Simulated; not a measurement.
# TiO2: single-point calculation (part 2 of 2)

The same run, continued: TiO2 (slab, 30 atoms in the cell); DFT PBEsol, scalar-relativistic, plane waves, PAW, no spin polarisation; cutoff 420 eV, 6×5×1 k-mesh, Gaussian smearing of 0.05 eV. The structure derives from an entry of the Crystallography Open Database. It belongs to a series of runs on one base structure; here: preconditioner: none.

```
SCF converged after 34 iterations
Stability not checked: this state was not tested for a lower state beside it, because the mixer in use, unlike msr1, does not test its closes by its own steps (another_mixer; see scf.mixing.algorithm and scf.lower_state_search)
Free energy (F): -35977.048723 eV
Harris-Foulkes:  -35977.048723 eV  (|F-HF|=8.95e-8)
Internal energy: -35977.012459 eV  (E = F + TS)
E sigma→0 (E₀):  -35977.030591 eV
Entropy (-TS):   -0.036264 eV (-1.209 meV/atom)
Fermi energy:    1.017672 eV
Dipole field:    D = -0.194018 V/Å  (p = -0.714447 e·Å, saw-weighted, corrected)
Work function:   Φ+ = 9.4911 eV   Φ− = 4.3258 eV
Levels:          The Fermi level and band energies are counted from a zero that moves with the ramp; work functions are not
--- Per-component energies (eV) ---
  E_band       = -4050.658078
  E_kinetic    = 6185.166710
  E_local      = -278411.206646  (includes V_loc(G=0)·N_el)
  E_nonlocal   = 1015.858465
  E_hartree    = 136310.249825
  E_xc         = -2416.859106
  E_vxc        = -3075.180009  (∫ρ·V_xc dr)
  E_paw        = -13243.035571  (= ΣΔE_a)
  E_vpaw       = -2374.822297  (= ΣTr[D̂ρ^β])
  E_aug_tail   = 0.049536  (compensation charges beyond the density's cutoff)
  E_efield     = 0.069308  (sawtooth field / dipole correction)
  E_vefield    = -11.131572  (∫n·V_field dr)
  E_ewald      = 114580.595420
  E_core_change = 2.099601  (= ΣΔE_core)
  E_smearing   = -0.036264  (= −TS)
  E_closure    = -0.000000  (closes the sum)
  Σ components = -35977.048723   (vs F -35977.048723, Δ=0.00e0)
--- Forces (eV/Å), atoms counted from 1 ---
  atom   1  Ti    -1.11330271     0.19314252     2.81410299
  atom   2  Ti     1.11330271     0.19314252     2.81410299
  atom   3  O      0.74259680    -0.15142895    -1.95559343
  atom   4  O     -0.74259680    -0.15142895    -1.95559343
  atom   5  O     -0.26381890    -0.01364918    -1.99732900
  atom   6  O      0.26381890    -0.01364918    -1.99732900
  atom   7  Ti    -0.23508889    -0.03848829     2.22376292
  atom   8  Ti     0.23508889    -0.03848829     2.22376292
  atom   9  O      0.27789597     0.03197520    -1.06248179
  atom  10  O     -0.27789597     0.03197520    -1.06248179
  atom  11  O     -0.24229899     0.06783135    -0.99464149
  atom  12  O      0.24229899     0.06783135    -0.99464149
  atom  13  Ti    -0.15684303    -0.15896133     1.94126212
  atom  14  Ti     0.15684303    -0.15896133     1.94126212
  atom  15  O      0.26373085     0.07506249    -0.96743142
  atom  16  O     -0.26373085     0.07506249    -0.96743142
  atom  17  O     -0.23344066     0.11483753    -0.95970702
  atom  18  O      0.23344066     0.11483753    -0.95970702
  atom  19  Ti    -0.23907258    -0.15529975     1.86524819
  atom  20  Ti     0.23907258    -0.15529975     1.86524819
  atom  21  O      0.44214999     0.04335566    -1.24580435
  atom  22  O     -0.44214999     0.04335566    -1.24580435
  atom  23  O     -0.24497991     0.22772245    -1.09076177
  atom  24  O      0.24497991     0.22772245    -1.09076177
  atom  25  Ti    -0.29855584    -0.55366290     3.51048966
  atom  26  Ti     0.29855584    -0.55366290     3.51048966
  atom  27  O      0.11340581     0.07918309    -1.13534208
  atom  28  O     -0.11340581     0.07918309    -1.13534208
  atom  29  O     -0.13523996     0.23836198    -0.94570361
  atom  30  O      0.13523996     0.23836198    -0.94570361
  max |Σ_I F_I| component: 1.40e-4 eV/Å
--- Stress (GPa, compression-positive) ---
       -1.776310       0.000000      -0.000000
        0.000000      -1.947780      -0.009941
       -0.000000      -0.009942      -1.910839
  P = ⅓ Tr σ = -1.8783 GPa (-18.783 kbar)
--- Band table (eV; the first three rows and the last of 12) ---
  k-point 0: bands = ["-57.2178", "-57.2091", "-57.1186", "-57.1102", "-56.5227", "-56.5135", "-55.8478", "-55.8387", "-54.8771", "-54.8678", "-33.8090", "-33.8070", "-33.6694", "-33.6640", "-33.5890", "-33.5342", "-33.5247", "-33.5010", "-33.4420", "-33.4351", "-33.4290", "-33.4271", "-33.0289", "-33.0088", "-32.9112", "-32.9057", "-32.8266", "-32.8232", "-32.3498", "-32.3297", "-32.2369", "-32.2320", "-32.1523", "-32.1490", "-31.3651", "-31.3247", "-31.2782", "-31.2631", "-31.2094", "-31.2040", "-18.8083", "-18.1171", "-18.0937", "-17.8733", "-17.7270", "-17.1180", "-17.0592", "-16.9742", "-16.9650", "-16.4153", "-16.3323", "-16.2873", "-16.1924", "-15.7205", "-15.6389", "-15.6007", "-14.9129", "-14.6595", "-14.3546", "-14.1399", "-6.2426", "-5.8959", "-5.6248", "-5.5177", "-5.4611", "-5.2261", "-5.0463", "-4.9215", "-4.8304", "-4.8173", "-4.6499", "-4.4663", "-4.2625", "-4.2535", "-4.2215", "-4.0537", "-3.9850", "-3.8672", "-3.7001", "-3.6165", "-3.3985", "-3.3221", "-3.2806", "-3.2501", "-3.1244", "-3.0945", "-2.8788", "-2.8397", "-2.7550", "-2.7099", "-2.5456", "-2.3786", "-2.3478", "-2.1040", "-2.0056", "-1.9871", "-1.8250", "-1.7863", "-1.7319", "-1.6916", "-1.4135", "-1.2851", "-1.2740", "-1.1187", "-0.9942", "-0.8126", "-0.7975", "-0.4897", "-0.4179", "-0.3313", "-0.2402", "-0.1485", "0.3077", "0.3179", "0.4366", "0.4802", "0.5182", "0.5190", "0.9482", "1.0527", "1.1884", "1.2537", "1.2869", "1.3670", "1.4426", "1.5228", "1.5583", "1.6832", "1.7395", "1.8889", "2.1279", "2.1851", "2.2194", "2.3928", "2.5876", "2.6885", "2.8267", "2.8607", "2.8934", "3.1152", "3.2817", "3.3670", "3.5276", "3.5576", "3.5937", "3.8229", "4.0646", "4.1000", "4.1330", "4.3571"]
  k-point 1: bands = ["-57.2170", "-57.2100", "-57.1178", "-57.1110", "-56.5218", "-56.5144", "-55.8469", "-55.8395", "-54.8762", "-54.8687", "-33.8067", "-33.8049", "-33.6681", "-33.6640", "-33.5834", "-33.5388", "-33.5167", "-33.4994", "-33.4503", "-33.4432", "-33.4294", "-33.4278", "-33.0238", "-33.0078", "-32.9042", "-32.9010", "-32.8350", "-32.8333", "-32.3446", "-32.3287", "-32.2299", "-32.2274", "-32.1608", "-32.1592", "-31.3556", "-31.3210", "-31.2741", "-31.2624", "-31.2194", "-31.2127", "-18.7347", "-18.1782", "-18.0495", "-17.8525", "-17.6651", "-17.2121", "-17.0607", "-16.9336", "-16.9145", "-16.5157", "-16.3466", "-16.2579", "-16.1455", "-15.8240", "-15.6513", "-15.5787", "-14.9180", "-14.7348", "-14.3423", "-14.1605", "-6.1298", "-5.8530", "-5.4549", "-5.4145", "-5.3198", "-5.1482", "-5.0656", "-4.9052", "-4.7910", "-4.6965", "-4.6525", "-4.4380", "-4.3079", "-4.2098", "-4.0756", "-4.0169", "-3.8938", "-3.8628", "-3.7273", "-3.6817", "-3.4822", "-3.4015", "-3.2866", "-3.1308", "-3.1195", "-3.0649", "-2.9707", "-2.8426", "-2.8126", "-2.6622", "-2.5393", "-2.3894", "-2.3322", "-2.3093", "-2.1238", "-2.0699", "-2.0585", "-1.8512", "-1.7546", "-1.5965", "-1.5020", "-1.3741", "-1.3500", "-1.2180", "-1.1362", "-0.9978", "-0.8507", "-0.7924", "-0.4664", "-0.4087", "-0.2861", "-0.1857", "0.1087", "0.2930", "0.3679", "0.4738", "0.5691", "0.6570", "0.9112", "1.0057", "1.1262", "1.2324", "1.2992", "1.3277", "1.3940", "1.5660", "1.5697", "1.8163", "1.8472", "2.0639", "2.1884", "2.3023", "2.4075", "2.4889", "2.6590", "2.7638", "2.8645", "2.9056", "3.1332", "3.1381", "3.3401", "3.4068", "3.4838", "3.5887", "3.6095", "3.9546", "3.9863", "4.0952", "4.2194", "4.3591"]
  k-point 2: bands = ["-57.2148", "-57.2121", "-57.1157", "-57.1131", "-56.5195", "-56.5167", "-55.8447", "-55.8418", "-54.8739", "-54.8710", "-33.8027", "-33.8018", "-33.6658", "-33.6644", "-33.5681", "-33.5509", "-33.4978", "-33.4935", "-33.4681", "-33.4632", "-33.4294", "-33.4288", "-33.0139", "-33.0080", "-32.8862", "-32.8855", "-32.8570", "-32.8560", "-32.3345", "-32.3287", "-32.2125", "-32.2113", "-32.1830", "-32.1817", "-31.3339", "-31.3192", "-31.2591", "-31.2577", "-31.2417", "-31.2347", "-18.5487", "-18.3367", "-17.9388", "-17.8488", "-17.5309", "-17.3882", "-17.0217", "-16.9204", "-16.7935", "-16.6978", "-16.3359", "-16.2488", "-16.0656", "-15.9973", "-15.6440", "-15.5879", "-14.9228", "-14.8683", "-14.2959", "-14.2220", "-5.9138", "-5.8047", "-5.2248", "-5.1947", "-5.1032", "-5.0465", "-4.9426", "-4.8080", "-4.7007", "-4.5887", "-4.5494", "-4.3729", "-4.3110", "-4.0946", "-4.0937", "-3.9277", "-3.9090", "-3.7635", "-3.7409", "-3.6698", "-3.5874", "-3.4616", "-3.3428", "-3.2152", "-3.2130", "-3.0429", "-3.0424", "-2.8654", "-2.8237", "-2.7607", "-2.6305", "-2.4474", "-2.4427", "-2.3062", "-2.2100", "-2.0932", "-2.0601", "-1.9823", "-1.9107", "-1.7647", "-1.7251", "-1.5009", "-1.4912", "-1.4518", "-1.3797", "-1.1663", "-1.0952", "-0.8436", "-0.8145", "-0.6362", "-0.2590", "-0.1108", "-0.0377", "0.1404", "0.3232", "0.3802", "0.7406", "0.9217", "0.9230", "0.9505", "1.0058", "1.1277", "1.1833", "1.2134", "1.4338", "1.6571", "1.7031", "1.8161", "2.1463", "2.2215", "2.3465", "2.4868", "2.4883", "2.6845", "2.8827", "2.9266", "3.0039", "3.0383", "3.1493", "3.2378", "3.3294", "3.4711", "3.6205", "3.6280", "3.7285", "3.7555", "3.8592", "3.9701", "4.0320", "4.2279"]
  k-point 11: bands = ["-57.2137", "-57.2130", "-57.1144", "-57.1144", "-56.5180", "-56.5180", "-55.8432", "-55.8432", "-54.8724", "-54.8724", "-33.8115", "-33.8054", "-33.6714", "-33.6685", "-33.5685", "-33.5669", "-33.5116", "-33.5086", "-33.4394", "-33.4388", "-33.4258", "-33.4249", "-33.0184", "-33.0181", "-32.9131", "-32.9129", "-32.8233", "-32.8232", "-32.3393", "-32.3390", "-32.2390", "-32.2389", "-32.1491", "-32.1490", "-31.3473", "-31.3473", "-31.2724", "-31.2723", "-31.2046", "-31.2046", "-18.3773", "-18.3197", "-18.0543", "-18.0115", "-17.3566", "-17.3455", "-17.0810", "-17.0809", "-16.6465", "-16.6407", "-16.3876", "-16.3850", "-15.9264", "-15.9191", "-15.7018", "-15.6942", "-14.8165", "-14.7661", "-14.3673", "-14.2668", "-6.0529", "-6.0525", "-5.6187", "-5.6122", "-5.1447", "-5.1313", "-4.9804", "-4.9640", "-4.8680", "-4.8343", "-4.4862", "-4.4003", "-4.2527", "-4.1571", "-4.0368", "-3.9670", "-3.7567", "-3.7566", "-3.5874", "-3.4397", "-3.3213", "-3.3116", "-3.2288", "-3.1427", "-3.0919", "-2.9622", "-2.8793", "-2.8788", "-2.6773", "-2.6599", "-2.5241", "-2.3591", "-2.2574", "-2.1799", "-2.0331", "-2.0215", "-1.8441", "-1.8117", "-1.6814", "-1.6400", "-1.5191", "-1.4560", "-1.3549", "-1.2991", "-1.1476", "-1.0246", "-0.9573", "-0.8506", "-0.6746", "-0.6268", "-0.4130", "-0.1886", "-0.1384", "0.1548", "0.4176", "0.4689", "0.6828", "0.7394", "0.8324", "0.8639", "0.9656", "1.0374", "1.2023", "1.3639", "1.3834", "1.4302", "1.8077", "1.8831", "2.0603", "2.0675", "2.1767", "2.2112", "2.5007", "2.5193", "2.8018", "2.8044", "2.8893", "3.0222", "3.0279", "3.1449", "3.2362", "3.2478", "3.5498", "3.5664", "3.7571", "3.7726", "3.8840", "4.0838", "4.0859", "4.4250"]
```

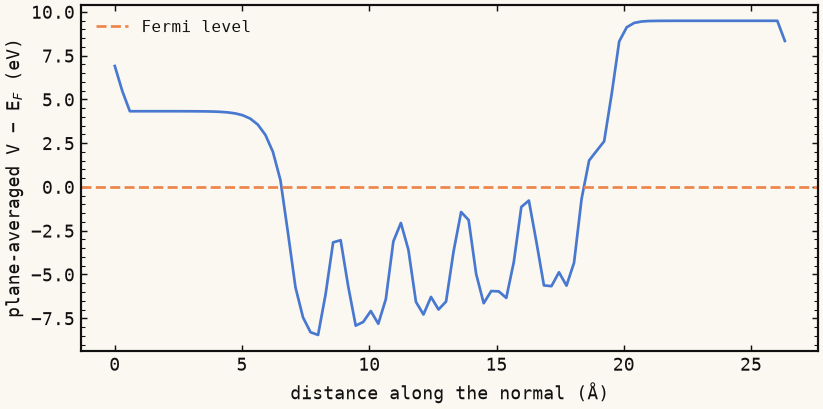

Fig. 1: Plane average of the electrostatic potential energy of an electron across the cell, from the Fermi level. The vacuum level lies 9.49 eV above the Fermi level on the upper side and 4.33 eV on the lower.

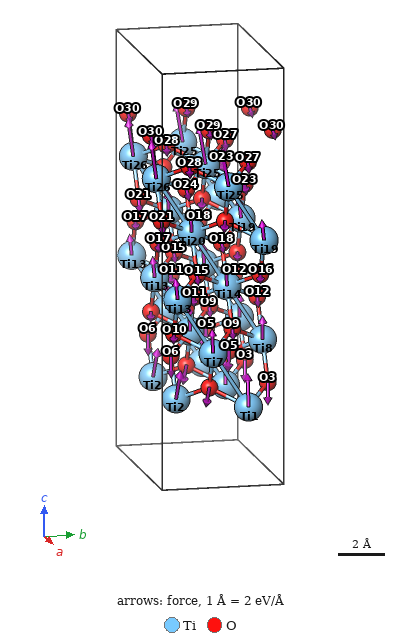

Fig. 2: Forces on the atoms as pink arrows (ball-and-stick view of the 2 × 1 repeat of the cell, with the vacuum cut short, seen slightly off an axis; atoms are numbered from 1 in the order of the input). The largest act on Ti25, Ti26 (3.57 eV/Å); Ti1, Ti2 (3.03 eV/Å); Ti7, Ti8 (2.24 eV/Å); O3, O4 (2.10 eV/Å), among others. The geometry is not a stationary point of this energy.

Run time: the PBEsol single point behind this (30 atoms in its input) took 2.1 min of wall time on 4 threads of Intel Xeon 6975P-C (Granite Rapids), with a peak memory of 2.4 GiB. Launch command: `dft run input.yaml --threads 4 --pin off --max-ram 10240MiB --backend cpu --events-out ev --progress --plain --runs-dir out`. The host was shared, so the time is rough. The program was a development build.
